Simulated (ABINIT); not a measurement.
## Geometry relaxation, with input and output: BaZrO3 (part 1 of 3)

BaZrO3 (Pm-3m, 5 atoms in the cell), computed with Kohn-Sham DFT of a periodic cell, PBE, PseudoDojo NC SR PBE v0.4.1 standard, no spin polarisation (ABINIT 10.8.3).

The structure derives from an entry of the Crystallography Open Database.

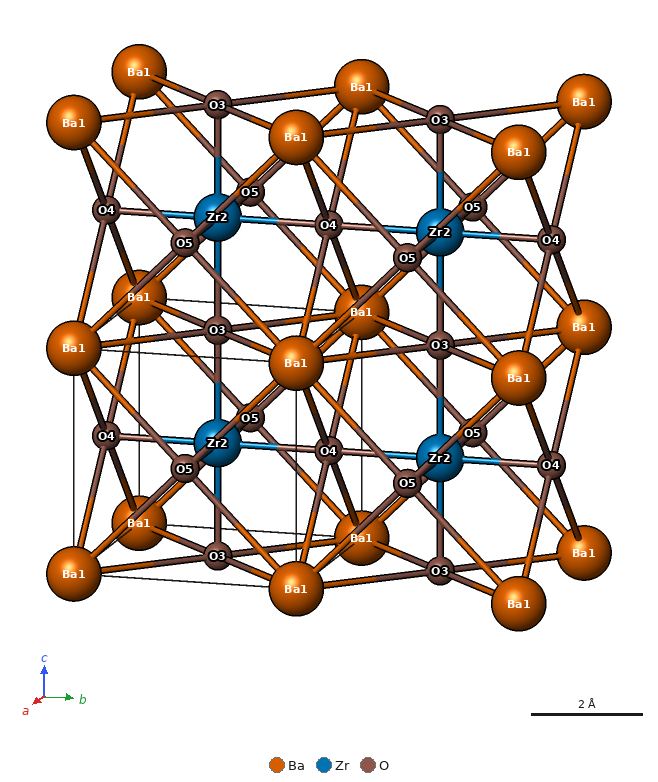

**Figure 1.** The starting structure (ball-and-stick view of the cell of the calculation, repeated 1 × 2 × 2, seen slightly off an axis; atoms are numbered from 1 in the order of the input). An atom can appear more than once, as a periodic image.

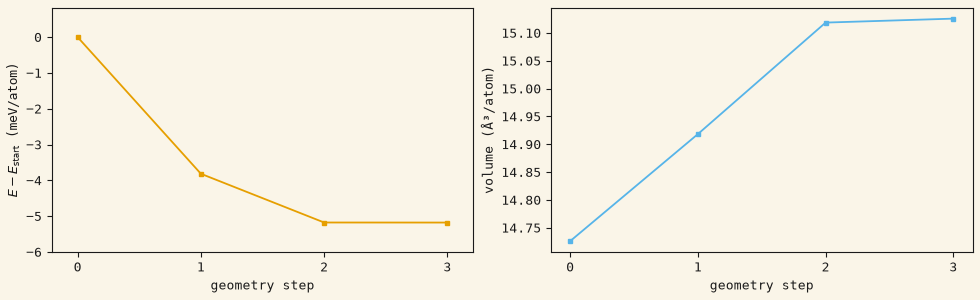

**Figure 2.** Progress of the relaxation, step by step (steps are counted from 0).

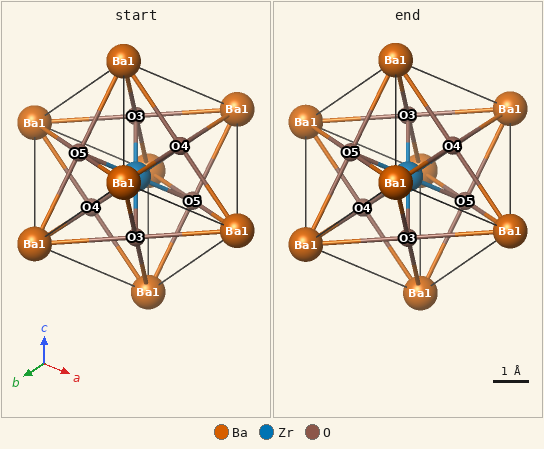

**Figure 3.** Before (left) and after (right) the relaxation, at one scale (ball-and-stick view of the cell of the calculation, seen at an oblique angle). The atoms keep their places relative to the cell (all moves are under 0.005 Å). The drawn cell changes as follows: a = b = c 4.191 → 4.229 Å (+0.9 %); the volume changes by +2.7 %. Among the contacts that change: Ba1–O3 2.964 → 2.990 Å, Zr2–O3 2.096 → 2.114 Å. The space group stays Pm-3m (No. 221). Over 3 geometry steps the energy falls by 5.2 meV per atom. All forces vanish by symmetry, so only the cell relaxes. (Atoms are counted from 1 in the order of the input.)

The input and output of the run follow.

## Input file
```
pp_dirpath "./"
pseudos "Ba.upf, Zr.upf, O.upf"

acell 3*1.0 Angstrom
rprim
     4.1913400000     0.0000000000     0.0000000000
     0.0000000000     4.1913400000     0.0000000000
     0.0000000000     0.0000000000     4.1913400000
ntypat 3
znucl 56 40 8
natom 5
typat 1 2 3 3 3
chkprim 0
chksymtnons 0
tolsym 1.0e-6
xred
            0.0            0.0            0.0
            1/2            1/2            1/2
            1/2            1/2            0.0
            1/2            0.0            1/2
            0.0            1/2            1/2

ecut 42.0
ecutsm 0.5

kptopt 1
ngkpt 4 4 4
nshiftk 1
shiftk 0.0 0.0 0.0

ixc 11

nband 24
occopt 3
tsmear 0.00183747

nstep 80
tolvrs 1.0e-12

iomode 3
prteig 0
prtebands 0
prtwf 0
prtden 0

ionmov 2
optcell 2
ntime 50
tolmxf 2.0e-5
dilatmx 1.08
```

Command:
```bash
mpirun --bind-to none -np 4 abinit run.abi > log 2>&1
```

## The program's output
```
.Version 10.8.3 of ABINIT
 Symmetries : space group Pm -3 m (#221); Bravais cP (primitive cubic)
================================================================================
 Values of the parameters that define the memory need of the present run
     intxc =       0    ionmov =       2      iscf =       7    lmnmax =       6
     lnmax =       6     mgfft =      50  mpssoang =       3    mqgrid =    3001
     natom =       5  nloc_mem =       1    nspden =       1   nspinor =       1
    nsppol =       1      nsym =      48    n1xccc =    2501    ntypat =       3
    occopt =       3   xclevel =       2
       mpw =        8174          nfft =      125000          nkpt =          10
================================================================================
================================================================================

--------------------------------------------------------------------------------
------------- Echo of variables that govern the present computation ------------
--------------------------------------------------------------------------------
 -outvars: echo values of preprocessed input variables --------
            acell      1.8897261259E+00  1.8897261259E+00  1.8897261259E+00 Bohr
              amu      1.37327000E+02  9.12240000E+01  1.59994000E+01
          chkprim           0
      chksymtnons           0
          dilatmx      1.08000000E+00
             ecut      4.20000000E+01 Hartree
           ecutsm      5.00000000E-01 Hartree
           ionmov           2
              ixc          11
         kptrlatt        4    0    0      0    4    0      0    0    4
          kptrlen      3.16819388E+01
            natom           5
            nband          24
            ngfft          50      50      50
             nkpt          10
            nstep          80
             nsym          48
            ntime          50
           ntypat           3
           occopt           3
          optcell           2
           prtden           0
        prtebands           0
           prteig           0
            prtwf           0
            rprim      4.1913400000E+00  0.0000000000E+00  0.0000000000E+00
                       0.0000000000E+00  4.1913400000E+00  0.0000000000E+00
                       0.0000000000E+00  0.0000000000E+00  4.1913400000E+00
          spgroup         221
           tolmxf      2.00000000E-05
           tolsym      1.00000000E-06
           tolvrs      1.00000000E-12
           tsmear      1.83747000E-03 Hartree
            typat      1  2  3  3  3
           xangst      0.0000000000E+00  0.0000000000E+00  0.0000000000E+00
                       2.0956700000E+00  2.0956700000E+00  2.0956700000E+00
                       2.0956700000E+00  2.0956700000E+00  0.0000000000E+00
                       2.0956700000E+00  0.0000000000E+00  2.0956700000E+00
                       0.0000000000E+00  2.0956700000E+00  2.0956700000E+00
            xcart      0.0000000000E+00  0.0000000000E+00  0.0000000000E+00
                       3.9602423503E+00  3.9602423503E+00  3.9602423503E+00
                       3.9602423503E+00  3.9602423503E+00  0.0000000000E+00
                       3.9602423503E+00  0.0000000000E+00  3.9602423503E+00
                       0.0000000000E+00  3.9602423503E+00  3.9602423503E+00
             xred      0.0000000000E+00  0.0000000000E+00  0.0000000000E+00
                       5.0000000000E-01  5.0000000000E-01  5.0000000000E-01
                       5.0000000000E-01  5.0000000000E-01  0.0000000000E+00
                       5.0000000000E-01  0.0000000000E+00  5.0000000000E-01
                       0.0000000000E+00  5.0000000000E-01  5.0000000000E-01
            znucl       56.00000   40.00000    8.00000

================================================================================

 chkinp: Checking input parameters for consistency.

================================================================================
== DATASET  1 ==================================================================

--- !DatasetInfo
iteration_state: {dtset: 1, }
dimensions: {natom: 5, nkpt: 10, mband: 24, nsppol: 1, nspinor: 1, nspden: 1, mpw: 8174, }
cutoff_energies: {ecut:  42.0, pawecutdg:  -1.0, }
electrons: {nelect:   4.00000000E+01, charge:   0.00000000E+00, occopt:   3.00000000E+00, tsmear:   1.83747000E-03, }
meta: {optdriver: 0, ionmov: 2, optcell: 2, iscf: 7, paral_kgb: 0, }
...

 Exchange-correlation functional for the present dataset will be:
  GGA: Perdew-Burke-Ernzerhof functional - ixc=11
  J.P.Perdew, K.Burke, M.Ernzerhof, PRL 77, 3865 (1996)

 Real(R)+Recip(G) space primitive vectors, cartesian coordinates (Bohr,Bohr^-1):
 R(1)=  7.9204847  0.0000000  0.0000000  G(1)=  0.1262549  0.0000000  0.0000000
 R(2)=  0.0000000  7.9204847  0.0000000  G(2)=  0.0000000  0.1262549  0.0000000
 R(3)=  0.0000000  0.0000000  7.9204847  G(3)=  0.0000000  0.0000000  0.1262549
 Unit cell volume ucvol=  4.9688430E+02 bohr^3
 Angles (23,13,12)=  9.00000000E+01  9.00000000E+01  9.00000000E+01 degrees

 getcut: wavevector=  0.0000  0.0000  0.0000  ngfft=  50  50  50
         ecut(hartree)=     48.989   => boxcut(ratio)=   2.00357

--- Pseudopotential description ------------------------------------------------
- pspini: atom type   1  psp file is ./Ba.upf
  56.00000  10.00000  171031                  znucl, zion, pspdat
12 -101130 2 -1 1958                          pspcod,pspxc,lmax,lloc,mmax
     nproj     2     2     2

- pspini: atom type   2  psp file is ./Zr.upf
  40.00000  12.00000  171031                  znucl, zion, pspdat
12 -101130 2 -1 1622                          pspcod,pspxc,lmax,lloc,mmax
     nproj     2     2     2

- pspini: atom type   3  psp file is ./O.upf
   8.00000   6.00000  171031                  znucl, zion, pspdat
12 -101130 2 -1 936                           pspcod,pspxc,lmax,lloc,mmax
     nproj     2     2     1

   2.56546439E+03                                ecore*ucvol(ha*bohr**3)
--------------------------------------------------------------------------------

================================================================================

=== [ionmov= 2] Broyden-Fletcher-Goldfarb-Shanno method (forces)
================================================================================

--- Iteration: ( 1/50) Internal Cycle: (1/1)
--------------------------------------------------------------------------------

---SELF-CONSISTENT-FIELD CONVERGENCE--------------------------------------------

--- !BeginCycle
iteration_state: {dtset: 1, itime: 1, icycle: 1, }
solver: {iscf: 7, nstep: 80, nline: 4, wfoptalg: 0, }
tolerances: {tolvrs: 1.00E-12, }
...

     iter   Etot(hartree)      deltaE(h)  residm     vres2
 ETOT  1  -128.21642625733    -1.282E+02 1.162E-01 1.780E+03
 ETOT  2  -127.69684175053     5.196E-01 3.494E-02 3.543E+03
 ETOT  3  -128.65957646525    -9.627E-01 1.773E-02 1.160E+02
 ETOT  4  -128.68345234891    -2.388E-02 3.172E-03 8.346E+00
 ETOT  5  -128.68444357759    -9.912E-04 2.095E-03 2.183E+00
 ETOT  6  -128.68490079966    -4.572E-04 7.218E-04 1.704E-02
 ETOT  7  -128.68490214371    -1.344E-06 3.985E-04 5.012E-03
 ETOT  8  -128.68490314533    -1.002E-06 1.485E-04 1.025E-04
 ETOT  9  -128.68490316649    -2.116E-08 1.448E-04 4.417E-06
 ETOT 10  -128.68490316715    -6.635E-10 5.926E-05 2.253E-08
 ETOT 11  -128.68490316716    -9.464E-12 1.075E-04 3.682E-10
 ETOT 12  -128.68490316717    -2.530E-12 3.657E-05 1.877E-11
 ETOT 13  -128.68490316716     3.041E-12 7.740E-05 5.356E-14

 At SCF step   13       vres2   =  5.36E-14 < tolvrs=  1.00E-12 =>converged.

 Cartesian components of stress tensor (hartree/bohr^3)
  sigma(1 1)= -1.44464602E-04  sigma(3 2)=  0.00000000E+00
  sigma(2 2)= -1.44464602E-04  sigma(3 1)=  0.00000000E+00
  sigma(3 3)= -1.44464602E-04  sigma(2 1)=  0.00000000E+00

--- !ResultsGS
iteration_state: {dtset: 1, itime: 1, icycle: 1, }
comment   : Summary of ground state results
lattice_vectors:
- [  7.9204847,   0.0000000,   0.0000000, ]
- [  0.0000000,   7.9204847,   0.0000000, ]
- [  0.0000000,   0.0000000,   7.9204847, ]
lattice_lengths: [   7.92048,    7.92048,    7.92048, ]
lattice_angles: [ 90.000,  90.000,  90.000, ] # degrees, (23, 13, 12)
lattice_volume:   4.9688430E+02
convergence: {deltae:  3.041E-12, res2:  5.356E-14, residm:  7.740E-05, diffor: null, }
etotal    :  -1.28684903E+02
entropy   :   0.00000000E+00
fermie    :   2.94791598E-01
cartesian_stress_tensor: # hartree/bohr^3
- [ -1.44464602E-04,   0.00000000E+00,   0.00000000E+00, ]
- [  0.00000000E+00,  -1.44464602E-04,   0.00000000E+00, ]
- [  0.00000000E+00,   0.00000000E+00,  -1.44464602E-04, ]
pressure_GPa:   4.2503E+00
xred      :
- [  0.0000E+00,   0.0000E+00,   0.0000E+00, Ba]
- [  5.0000E-01,   5.0000E-01,   5.0000E-01, Zr]
- [  5.0000E-01,   5.0000E-01,   0.0000E+00,  O]
- [  5.0000E-01,   0.0000E+00,   5.0000E-01,  O]
- [  0.0000E+00,   5.0000E-01,   5.0000E-01,  O]
cartesian_forces: # hartree/bohr
- [ -0.00000000E+00,  -0.00000000E+00,  -0.00000000E+00, ]
- [ -0.00000000E+00,  -0.00000000E+00,  -0.00000000E+00, ]
- [ -0.00000000E+00,  -0.00000000E+00,  -0.00000000E+00, ]
- [ -0.00000000E+00,  -0.00000000E+00,  -0.00000000E+00, ]
- [ -0.00000000E+00,  -0.00000000E+00,  -0.00000000E+00, ]
force_length_stats: {min:   0.00000000E+00, max:   0.00000000E+00, mean:   0.00000000E+00, }
...

 Integrated electronic density in atomic spheres:
 ------------------------------------------------
 Atom  Sphere_radius  Integrated_density
    1        2.00000          5.23974359
    2        2.00000          8.29767876
    3        2.00000          6.23603394
    4        2.00000          6.23603394
    5        2.00000          6.23603394

---OUTPUT-----------------------------------------------------------------------
```

Time and hardware: a run of the PBE cell relaxation behind this (5 atoms in its input) needed 82 s of wall time on 4 MPI ranks of Arm Neoverse V2. The host was shared, so the time is rough.
